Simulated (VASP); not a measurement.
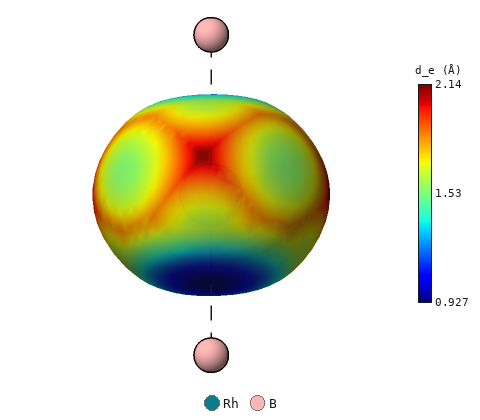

Hirshfeld surface computed for one Rh atom in YBRh₃ in space group Pm-3m, coloured by d_e. Dashed lines lead to the closest neighbours outside.

The surface is where the fragment's share of the procrystal density (the sum of the densities of spherically averaged neutral Hartree-Fock atoms) equals one half. d_i and d_e are the distances from the surface to the nearest nucleus inside and outside. From Rb on the atoms have core potentials, so only their outer electrons count.

Source of the atomic positions: an entry of the Crystallography Open Database, as set up for an electronic-structure calculation.

Space group Pm-3m (No. 221). a = 4.164 Å, b = 4.164 Å, c = 4.164 Å, α = 90.00°, β = 90.00°, γ = 90.00°
```
atom  site  symmetry       x       y       z
  Rh    3c    4/mm.m  0.5000  0.5000  0.0000
   Y    1a      m-3m  0.0000  0.0000  0.0000
   B    1b      m-3m  0.5000  0.5000  0.5000
```

Q: What is the shortest distance from the fragment to an atom outside it?

A: Rh–B, 2.08 Å.

Q: How is the surface shared among contacts (nearest atom inside ··· nearest atom outside)?

A: Rh···B 40 %, Rh···Y 35 %, Rh···Rh 26 %. The surface faces 14 neighbours with more than 2 % of its area each: 8 Rh + 4 Y + 2 B.

Q: Give the size and shape of the surface.

A: It encloses about 10.7 Å³, has an area of about 24 Å² and a globularity of 0.99 (1 for a sphere).

The PBE single point behind this (5 atoms in its input) needed 41 s of wall time on one MPI rank of Intel Xeon Platinum 8559C (Emerald Rapids). Command: `mpirun -np 1 vasp_std > vasp.out`. The host was shared with other jobs.
